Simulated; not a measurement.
System: PtCu, space group R-3m (No. 166), 2 atoms in the primitive cell.

```cif
data_structure
_symmetry_space_group_name_H-M 'P 1'
_symmetry_Int_Tables_number 1
_cell_length_a 4.5266
_cell_length_b 4.5266
_cell_length_c 4.5266
_cell_angle_alpha 35.030
_cell_angle_beta 35.030
_cell_angle_gamma 35.030
_cell_volume 27.29
loop_
_atom_site_label
_atom_site_type_symbol
_atom_site_fract_x
_atom_site_fract_y
_atom_site_fract_z
_atom_site_occupancy
Pt1 Pt 0.50000 0.50000 0.50000 1
Cu1 Cu 0.00000 0.00000 0.00000 1
```

Method: PBEsol, PAW data sets made for the crystal, no spin polarisation, no spin-orbit coupling, 11×11×11 k mesh, Fermi-Dirac smearing of 0.05 eV.

What will the band structure look like? The path is Γ–L–B1.

A metal: bands cross the Fermi level along this path. Bands cross the Fermi level on every line of the path. At B1 the nearest levels lie 0.43 eV below and 3.81 eV above the Fermi level.

Spin-orbit coupling is left out, which matters for Pt. The cell is at −4 GPa in this functional. The cell comes from a database of computed structures, and whether it is the stable form of this composition wasn't checked. Bands are joined in order of energy, so crossings between the computed points show as kinks or gaps. In reduced coordinates of the cell that was run, L is (0.5, 0, 0) and B1 is (0.5, 0.19, −0.19).

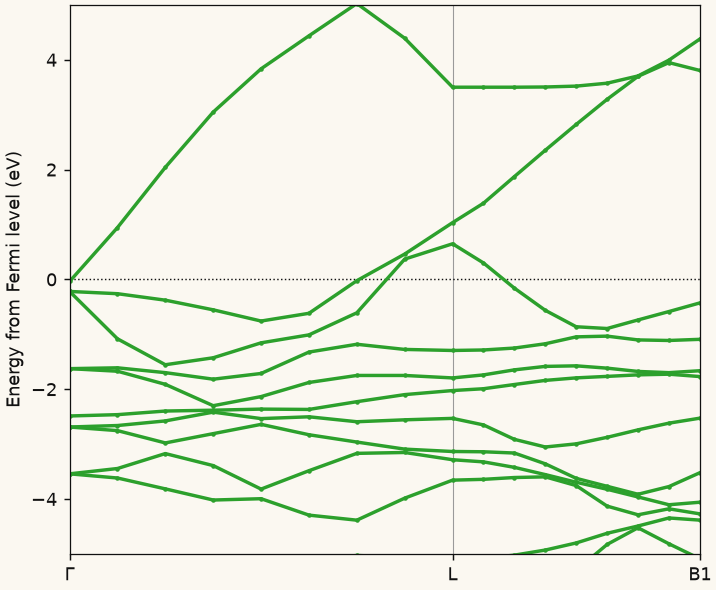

Band structure. Energies are counted from the Fermi level.

The PBEsol band structure behind this (2 atoms in its input) took 23 s of wall time on one thread of Arm Neoverse V2, with a peak memory of 0.71 GiB. The command was `dft run input.yaml --threads 1 --pin off --max-ram 3072MiB --backend cpu --events-out ev --progress --plain --runs-dir out`. The host was shared, and the program was a development build.
